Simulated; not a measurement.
Geometry relaxation of GaAs (part 1 of 2)

GaAs (slab, 6 atoms in the cell), computed with DFT PBEsol, scalar-relativistic, plane waves, PAW, no spin polarisation.

The structure derives from an entry of the Crystallography Open Database. The input holds or restrains some coordinates. It belongs to a series of runs on one base structure; here: clean slab, lower half held. Figures and captions count atoms from 1; the log counts them from 0 in places.

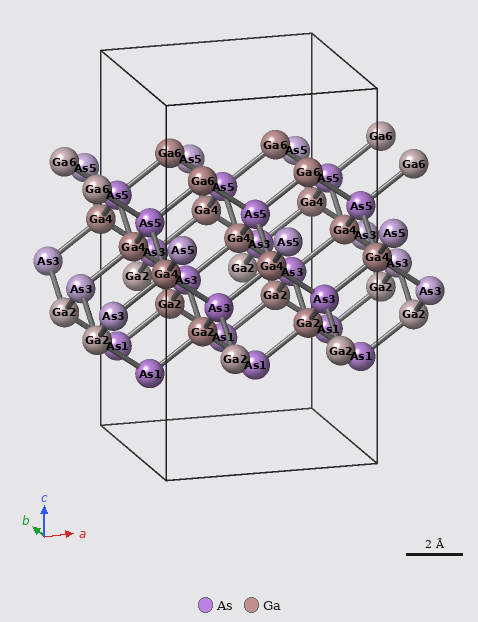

**Figure 1.** The starting structure (ball-and-stick view of the 2 × 2 repeat of the cell, with the vacuum cut short, seen slightly off an axis; neighbours outside the cell are drawn fainter; atoms are numbered from 1 in the order of the input). An atom can appear more than once, as a periodic image. Near neighbours in the periodic cell (some may lie outside the picture): As has 2 Ga at 2.45 Å; Ga has 4 As at 2.45 Å; As has 4 Ga at 2.45 Å; Ga has 2 As at 2.45 Å.

### The input
```yaml
crystal:
  lattice:
    - [4.0010046535, 0.0, 0.0]
    - [0.0, 4.0010046535, 0.0]
    - [0.0, 0.0, 24.0728438052]
  atoms:
    - { symbol: As, position: [0.0, 0.5, 0.3530949675] }
    - { symbol: Ga, position: [0.5, 0.5, 0.4118569805] }
    - { symbol: As, position: [0.5, 0.0, 0.4706189935] }
    - { symbol: Ga, position: [0.0, 0.0, 0.5293810065] }
    - { symbol: As, position: [0.0, 0.5, 0.5881430195] }
    - { symbol: Ga, position: [0.5, 0.5, 0.6469050325] }
basis:
  ecutwfc: 420
kpoints:
  mp_grid: { grid: [7, 7, 1] }
hamiltonian:
  xc: pbesol
scf:
  occupations: { method: gaussian, width: 0.05 }
output:
  forces: true
  eigenvalues: true
  write_density: true
  write_potential: true
  elf: true
  volumetric_format: npy
relax:
  adjacent_minimum: "off"
  f_tol: 0.03
  max_steps: 70
  constraints: [{ sites: [0, 1, 2] }]
efield:
  axis: 3
  dipole_correction: true
  ramp_width: 0.04
```

Launch command:
```bash
dft run input.yaml --threads 2 --pin off --max-ram 5120MiB --backend cpu --events-out ev --progress --plain --runs-dir out
```

### The program's output
```
Engine: dft, aarch64-unknown-linux-gnu
Pseudopotentials: kind: paw
Pseudopotential: As, paw, valence charge 15, recommended cutoff 420 eV (normal), As.paw
Pseudopotential: Ga, paw, valence charge 13, recommended cutoff 420 eV (normal), Ga.paw
Functional definition: PBEsol
  exchange = pbesol_x
  correlation = pbesol_c
Crystal: 6 atoms, lattice volume = 385.359 Å³
Basis set: ecut = 420 eV, 7513 PW (Γ), exchange–correlation on 54×54×324 points (8 copies of the dense FFT grid, shifted against one another)
Bands: 51, of which v1, the nominal top of the filled ones, is band 42 counted from 1 (41 counted from 0)
Symmetry: 4 space group operations
Space group: Pmm2 (ITA 25), of the structure as read, at distance tolerance 7.3e-5 Å
k-points: 16 of 49
Non-local potential: As, projectors of the file, l = 0: 2, l = 1: 2, l = 2: 3, l = 3: 1
Non-local potential: Ga, projectors of the file, l = 0: 2, l = 1: 2, l = 2: 3, l = 3: 1
PAW form: soft (Blöchl's): semilocal exchange-correlation on the pseudo side does not see the compensation charge
PAW frozen core: As, regenerated for the run's functional, and the local potential with it (the file was generated under x = pbe(κ = 0.804, μ = 0.2195149727645171), c = pbe(β = 0.06672455060314922))
PAW frozen core: Ga, regenerated for the run's functional, and the local potential with it (the file was generated under x = pbe(κ = 0.804, μ = 0.2195149727645171), c = pbe(β = 0.06672455060314922))
PAW one-centre angular grid: As, 590 points (default); XC on 64 Gauss nodes
PAW one-centre angular grid: Ga, 590 points (default); XC on 64 Gauss nodes
Initial density: superposition of atomic densities (neutral atoms: chi_scale 0, normalization atom), corrected by the library's trained network
Initial wavefunctions: pseudopotential atomic-orbital guess
Functional: x = pbesol(κ = 0.804, μ = 0.12345679012345678), c = pbesol(β = 0.046)
SCF iter   1: F=—  HF=-25667.215732 eV  |F-HF|=—  |Δ(HF+E_count)|=         —  Δρ=3.28e-3  dr2=8.91e-1  ethr=1.77e-3  p=0.107 e·Å  D=5.02e-2 V/Å  ΔV_dip=-1.21 eV  dr2_dipole=3.85e-1  V_vac-E_F(+/−)=4.62/5.82 eV  ⟨swp⟩=7.1  Hψ=3152  notcnv=0  defer=12
efield: sawtooth ramp at fractional position 0.9800 (placed from the atoms, in the widest stretch of the axis that holds none; the zero of the levels goes with the place), width 0.0400; the density the first Hamiltonian is built on has a dipole p = 0.107 e·Å; the dipole correction subtracts the counter field D = 5.02e-2 V/Å, which shifts the + side's vacuum level by -1.21 eV against the − side's; the planar-averaged density in the ramp window peaks in size at 5.3e-6 e/Å³
preconditioner: auto → LDOS  [metal: Δε(μ)=0.029 eV  Ē_g=13.770 eV  σ=0.050 eV  W_gap=0.30  n_scr=60 (ndim 8)  ℏωp=13.9 eV  f_vac=0.586  D(μ)=5.54/eV (n_scr^D=24)  β→1.0]
SCF iter   2: F=—  HF=-25667.179084 eV  |F-HF|=—  |Δ(HF+E_count)|=   3.66e-2  Δρ=1.36e-3  dr2=2.09e-2  ethr=1.06e-3  p=0.110 e·Å  D=5.15e-2 V/Å  ΔV_dip=-1.24 eV  dr2_dipole=4.51e-3  V_vac-E_F(+/−)=4.55/5.79 eV  ⟨swp⟩=2.0  Hψ=1031  notcnv=0  defer=53
SCF iter   3: F=—  HF=-25667.179035 eV  |F-HF|=—  |Δ(HF+E_count)|=   4.85e-5  Δρ=5.99e-4  dr2=2.50e-3  ethr=2.49e-5  p=0.112 e·Å  D=5.27e-2 V/Å  ΔV_dip=-1.27 eV  dr2_dipole=1.06e-5  V_vac-E_F(+/−)=4.53/5.80 eV  ⟨swp⟩=2.0  Hψ=1454  notcnv=0  defer=53
SCF iter   4: F=—  HF=-25667.178582 eV  |F-HF|=—  |Δ(HF+E_count)|=   4.54e-4  Δρ=2.84e-4  dr2=6.00e-4  ethr=2.98e-6  p=0.113 e·Å  D=5.33e-2 V/Å  ΔV_dip=-1.28 eV  dr2_dipole=1.18e-6  V_vac-E_F(+/−)=4.52/5.80 eV  ⟨swp⟩=2.0  Hψ=1436  notcnv=0  defer=53
SCF iter   5: F=—  HF=-25667.178610 eV  |F-HF|=—  |Δ(HF+E_count)|=   2.87e-5  Δρ=1.92e-4  dr2=7.81e-4  ethr=7.14e-7  p=0.115 e·Å  D=5.41e-2 V/Å  ΔV_dip=-1.30 eV  dr2_dipole=2.85e-4  V_vac-E_F(+/−)=4.50/5.81 eV  ⟨swp⟩=2.0  Hψ=1351  notcnv=0  defer=53
SCF iter   6: F=—  HF=-25667.178536 eV  |F-HF|=—  |Δ(HF+E_count)|=   7.44e-5  Δρ=8.99e-5  dr2=1.26e-4  ethr=7.14e-7  p=0.116 e·Å  D=5.44e-2 V/Å  ΔV_dip=-1.31 eV  dr2_dipole=3.80e-5  V_vac-E_F(+/−)=4.50/5.81 eV  ⟨swp⟩=2.0  Hψ=1034  notcnv=0  defer=53
SCF iter   7: F=—  HF=-25667.178528 eV  |F-HF|=—  |Δ(HF+E_count)|=   7.56e-6  Δρ=4.87e-5  dr2=4.17e-5  ethr=1.50e-7  p=0.116 e·Å  D=5.46e-2 V/Å  ΔV_dip=-1.32 eV  dr2_dipole=1.34e-5  V_vac-E_F(+/−)=4.49/5.81 eV  ⟨swp⟩=2.0  Hψ=1182  notcnv=0  defer=53
SCF iter   8: F=-25667.178517 eV  HF=-25667.178522 eV  |F-HF|=4.78e-6  |Δ(HF+E_count)|=   6.61e-6  Δρ=2.00e-5  dr2=8.10e-6  ethr=2.68e-8  p=0.116 e·Å  D=5.47e-2 V/Å  ΔV_dip=-1.32 eV  dr2_dipole=3.05e-7  V_vac-E_F(+/−)=4.49/5.81 eV  ⟨swp⟩=19.9  Hψ=8173  notcnv=0
SCF 1 converged in 8 iterations: F = -25667.178517 eV  dr2 = 8.10e-6
  greatest PAW one-centre occupation: 0.999 electrons in one spin orbital (limit 2), on the As atom at site 0 (counted from 0), in its partial waves of l = 2
relax step   1: F+E_penalty+E_count = -25667.17851698 eV  Δ(F+E_penalty+E_count) = +0.000e0 eV  max|allowed force component| = 4.125e-1 eV/Å  Δτ_max = 0.0000 Å  (8 SCF iters, dr2 threshold 2.25e-5 eV, accepted)
Initial density: handed on by an earlier stage of this run
Initial wavefunctions: those handed on with the density
iter 1 solved again at ethr=7.41e-5 eV; its pass at ethr=3.10e-3 eV (dr2=6.22e-2 eV) is discarded
SCF iter   1: F=—  HF=-25667.195974 eV  |F-HF|=—  |Δ(HF+E_count)|=         —  Δρ=1.28e-3  dr2=6.69e-2  ethr=7.41e-5  p=0.116 e·Å  D=5.47e-2 V/Å  ΔV_dip=-1.32 eV  dr2_dipole=2.96e-2  V_vac-E_F(+/−)=4.51/5.83 eV  ⟨swp⟩=1.1  Hψ=2175  notcnv=0  defer=51
efield: sawtooth ramp at fractional position 0.9800 (handed on by an earlier solve), width 0.0400; the density the first Hamiltonian is built on has a dipole p = 0.116 e·Å; the dipole correction subtracts the counter field D = 5.47e-2 V/Å, which shifts the + side's vacuum level by -1.32 eV against the − side's; the planar-averaged density in the ramp window peaks in size at 5.9e-6 e/Å³
preconditioner: auto → LDOS  [metal: Δε(μ)=0.042 eV  Ē_g=13.727 eV  σ=0.050 eV  W_gap=0.43  n_scr=60 (ndim 8)  ℏωp=13.9 eV  f_vac=0.585  D(μ)=7.92/eV (n_scr^D=50)  β→1.0]
SCF iter   2: F=—  HF=-25667.194186 eV  |F-HF|=—  |Δ(HF+E_count)|=   1.79e-3  Δρ=4.00e-4  dr2=7.63e-3  ethr=7.41e-5  p=0.115 e·Å  D=5.41e-2 V/Å  ΔV_dip=-1.30 eV  dr2_dipole=3.16e-3  V_vac-E_F(+/−)=4.52/5.82 eV  ⟨swp⟩=1.0  Hψ=765  notcnv=0  defer=51
SCF iter   3: F=—  HF=-25667.194295 eV  |F-HF|=—  |Δ(HF+E_count)|=   1.09e-4  Δρ=3.00e-4  dr2=1.55e-3  ethr=9.08e-6  p=0.114 e·Å  D=5.36e-2 V/Å  ΔV_dip=-1.29 eV  dr2_dipole=4.51e-4  V_vac-E_F(+/−)=4.52/5.81 eV  ⟨swp⟩=2.0  Hψ=1075  notcnv=0  defer=51
SCF iter   4: F=—  HF=-25667.194117 eV  |F-HF|=—  |Δ(HF+E_count)|=   1.78e-4  Δρ=1.40e-4  dr2=2.14e-4  ethr=1.85e-6  p=0.114 e·Å  D=5.36e-2 V/Å  ΔV_dip=-1.29 eV  dr2_dipole=7.76e-7  V_vac-E_F(+/−)=4.52/5.81 eV  ⟨swp⟩=2.0  Hψ=1369  notcnv=0  defer=51
SCF iter   5: F=—  HF=-25667.194070 eV  |F-HF|=—  |Δ(HF+E_count)|=   4.65e-5  Δρ=6.18e-5  dr2=1.08e-4  ethr=2.55e-7  p=0.114 e·Å  D=5.36e-2 V/Å  ΔV_dip=-1.29 eV  dr2_dipole=6.61e-7  V_vac-E_F(+/−)=4.52/5.81 eV  ⟨swp⟩=2.0  Hψ=1135  notcnv=0  defer=51
SCF iter   6: F=—  HF=-25667.194063 eV  |F-HF|=—  |Δ(HF+E_count)|=   7.32e-6  Δρ=3.86e-5  dr2=5.17e-5  ethr=1.28e-7  p=0.114 e·Å  D=5.35e-2 V/Å  ΔV_dip=-1.29 eV  dr2_dipole=7.24e-6  V_vac-E_F(+/−)=4.52/5.81 eV  ⟨swp⟩=1.4  Hψ=771  notcnv=0  defer=51
SCF iter   7: F=—  HF=-25667.194059 eV  |F-HF|=—  |Δ(HF+E_count)|=   4.08e-6  Δρ=1.97e-5  dr2=1.33e-5  ethr=6.15e-8  p=0.114 e·Å  D=5.36e-2 V/Å  ΔV_dip=-1.29 eV  dr2_dipole=8.16e-7  V_vac-E_F(+/−)=4.52/5.81 eV  ⟨swp⟩=1.4  Hψ=779  notcnv=0  defer=51
SCF iter   8: F=-25667.194055 eV  HF=-25667.194057 eV  |F-HF|=1.93e-6  |Δ(HF+E_count)|=   1.61e-6  Δρ=7.00e-6  dr2=1.60e-6  ethr=1.27e-8  p=0.114 e·Å  D=5.36e-2 V/Å  ΔV_dip=-1.29 eV  dr2_dipole=6.76e-7  V_vac-E_F(+/−)=4.52/5.81 eV  ⟨swp⟩=19.4  Hψ=7904  notcnv=0
SCF 2 converged in 8 iterations: F = -25667.194055 eV  dr2 = 1.60e-6
relax step   2: F+E_penalty+E_count = -25667.19405520 eV  Δ(F+E_penalty+E_count) = -1.554e-2 eV  max|allowed force component| = 3.252e-2 eV/Å  Δτ_max = 0.0618 Å  (8 SCF iters, dr2 threshold 1.06e-5 eV, accepted)
SCF iter   1: F=—  HF=-25667.194039 eV  |F-HF|=—  |Δ(HF+E_count)|=         —  Δρ=1.09e-4  dr2=4.35e-4  ethr=2.87e-6  p=0.114 e·Å  D=5.36e-2 V/Å  ΔV_dip=-1.29 eV  dr2_dipole=1.80e-4  V_vac-E_F(+/−)=4.52/5.81 eV  ⟨swp⟩=2.0  Hψ=1298  notcnv=0  defer=53
efield: sawtooth ramp at fractional position 0.9800 (handed on by an earlier solve), width 0.0400; the density the first Hamiltonian is built on has a dipole p = 0.114 e·Å; the dipole correction subtracts the counter field D = 5.36e-2 V/Å, which shifts the + side's vacuum level by -1.29 eV against the − side's; the planar-averaged density in the ramp window peaks in size at 6.1e-6 e/Å³
preconditioner: auto → LDOS  [metal: Δε(μ)=0.036 eV  Ē_g=13.724 eV  σ=0.050 eV  W_gap=0.39  n_scr=60 (ndim 8)  ℏωp=13.9 eV  f_vac=0.585  D(μ)=8.09/eV (n_scr^D=50)  β→1.0]
SCF iter   2: F=—  HF=-25667.194025 eV  |F-HF|=—  |Δ(HF+E_count)|=   1.44e-5  Δρ=4.04e-5  dr2=9.01e-5  ethr=5.18e-7  p=0.114 e·Å  D=5.36e-2 V/Å  ΔV_dip=-1.29 eV  dr2_dipole=3.59e-5  V_vac-E_F(+/−)=4.52/5.81 eV  ⟨swp⟩=1.0  Hψ=944  notcnv=0  defer=53
SCF iter   3: F=—  HF=-25667.194131 eV  |F-HF|=—  |Δ(HF+E_count)|=   1.07e-4  Δρ=3.41e-5  dr2=1.27e-5  ethr=1.07e-7  p=0.114 e·Å  D=5.36e-2 V/Å  ΔV_dip=-1.29 eV  dr2_dipole=6.98e-7  V_vac-E_F(+/−)=4.52/5.81 eV  ⟨swp⟩=2.1  Hψ=912  notcnv=0  defer=53
SCF iter   4: F=—  HF=-25667.194130 eV  |F-HF|=—  |Δ(HF+E_count)|=   1.46e-6  Δρ=1.31e-5  dr2=2.60e-6  ethr=1.52e-8  p=0.114 e·Å  D=5.36e-2 V/Å  ΔV_dip=-1.29 eV  dr2_dipole=4.27e-9  V_vac-E_F(+/−)=4.52/5.81 eV  ⟨swp⟩=2.0  Hψ=1185  notcnv=0  defer=53
SCF iter   5: F=—  HF=-25667.194129 eV  |F-HF|=—  |Δ(HF+E_count)|=   3.08e-7  Δρ=7.96e-6  dr2=1.30e-6  ethr=3.10e-9  p=0.114 e·Å  D=5.36e-2 V/Å  ΔV_dip=-1.29 eV  dr2_dipole=8.73e-9  V_vac-E_F(+/−)=4.52/5.81 eV  ⟨swp⟩=2.0  Hψ=931  notcnv=0  defer=53
SCF iter   6: F=—  HF=-25667.194129 eV  |F-HF|=—  |Δ(HF+E_count)|=   1.18e-7  Δρ=4.64e-6  dr2=7.52e-7  ethr=1.54e-9  p=0.114 e·Å  D=5.36e-2 V/Å  ΔV_dip=-1.29 eV  dr2_dipole=8.19e-8  V_vac-E_F(+/−)=4.52/5.81 eV  ⟨swp⟩=2.0  Hψ=1007  notcnv=0  defer=53
SCF iter   7: F=-25667.194129 eV  HF=-25667.194129 eV  |F-HF|=4.57e-8  |Δ(HF+E_count)|=   4.88e-8  Δρ=1.61e-6  dr2=5.93e-8  ethr=1.19e-10  p=0.114 e·Å  D=5.36e-2 V/Å  ΔV_dip=-1.29 eV  dr2_dipole=1.01e-8  V_vac-E_F(+/−)=4.52/5.81 eV  ⟨swp⟩=13.1  Hψ=5840  notcnv=0
SCF 3 converged in 7 iterations: F = -25667.194129 eV  dr2 = 5.93e-8
relax step   3: F+E_penalty+E_count = -25667.19412904 eV  Δ(F+E_penalty+E_count) = -7.384e-5 eV  max|allowed force component| = 9.989e-3 eV/Å  Δτ_max = 0.0039 Å  (7 SCF iters, accepted)
```

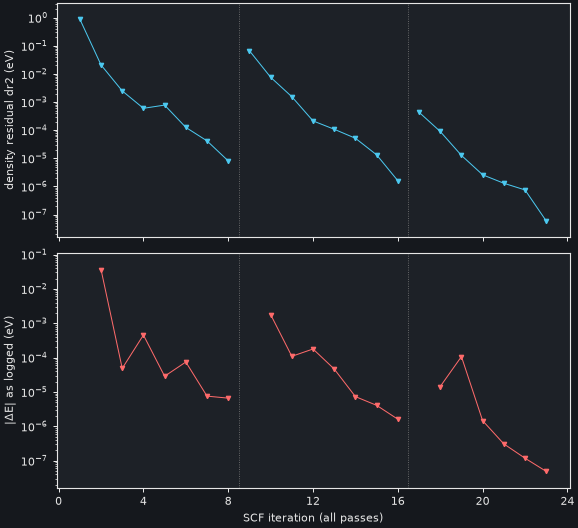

**Figure 2.** Convergence of the self-consistent field: density residual dr2 and size of the energy change against the SCF iteration. The dotted lines part the SCF passes of the relaxation: geometry steps, rejected trials and re-solves on a re-selected basis. The passes take 8, 8 and 7 iterations.

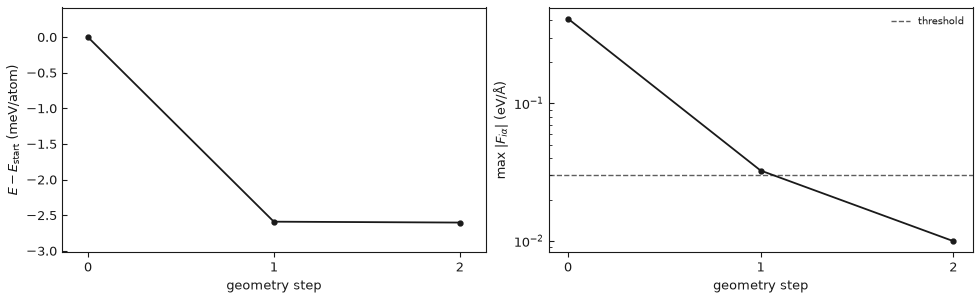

**Figure 3.** Progress of the restrained relaxation, step by step (the first geometry is step 0 here and step 1 in the log).

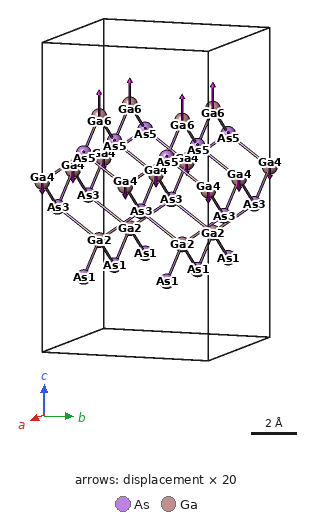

**Figure 4.** The starting structure with the displacements as pink arrows, magnified 20 times (ball-and-stick view of the 2 × 2 repeat of the cell, with the vacuum cut short, seen slightly off an axis). After 2 geometry steps the energy has fallen by 2.6 meV per atom. Largest force component left free by the constraints: 0.41 eV/Å at the start, 0.01 eV/Å at the end. The atom that moves furthest is Ga6 (0.062 Å). Largest moves by element: Ga 0.062 Å, As 0.007 Å. The cell stays as it was. Among the contacts that change: As5–Ga6 2.450 → 2.482 Å, Ga4–As5 2.450 → 2.472 Å, As3–Ga4 2.450 → 2.432 Å. Among the angles that change: Ga6–As5–Ga6 109.5° → 107.4°, As5–Ga6–As5 109.5° → 107.4°. (Atoms are counted from 1 in the order of the input.)

Cost: a run of the PBEsol relaxation behind this (6 atoms in its input) took 43 s of wall time on 2 threads of AMD EPYC 7R43 (Zen 3), with a peak memory of 0.73 GiB. The host was shared with other jobs. The program was a development build.
